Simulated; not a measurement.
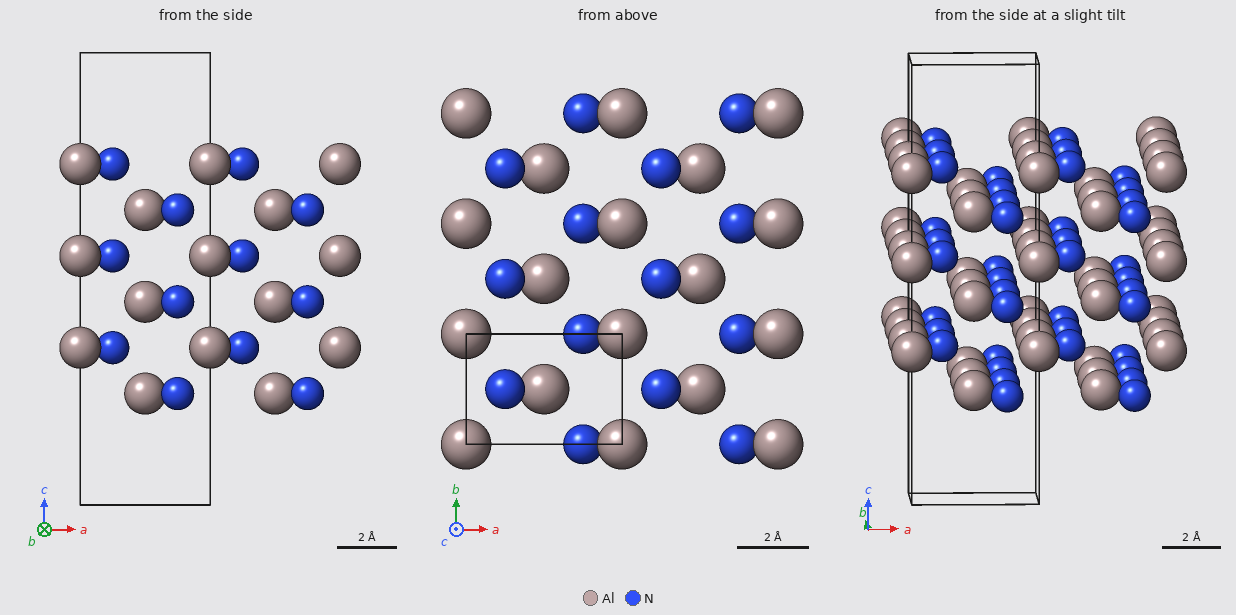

A spheres-only picture of a periodic slab, seen from the side, from above and from the side at a slight tilt. The surface normal points up in side views; the box is the simulation cell. 2×3 cells are drawn in the plane, with atoms at the edges repeated.

The cell holds 6 Al, 6 N.

> Give the termination of both faces.

The top face ends in Al and N, the bottom face in Al and N. The two faces are alike.

> How far does the slab extend along the normal?

About 8 Å from the lowest to the highest atom, with about 8 Å of vacuum to the next image.

> What layers make up the slab, from top to bottom?

Six planes: AlN / AlN / AlN / AlN / AlN / AlN.

The cell started as a structure listed in the Materials Project. The crystal was then opened or pressed together across a cut. It was the input of a calculation with the program.

At this level of theory the run's own cell isn't at rest (forces up to 3.1 eV/Å), so its distances can differ from those at equilibrium, the more so the softer the solid.

Time and hardware: the PBE single point behind this (12 atoms in its input) needed 7.6 s of wall time on 2 threads of Arm Neoverse V2, with a peak memory of 0.45 GiB. The host was shared, and the program was a development build.
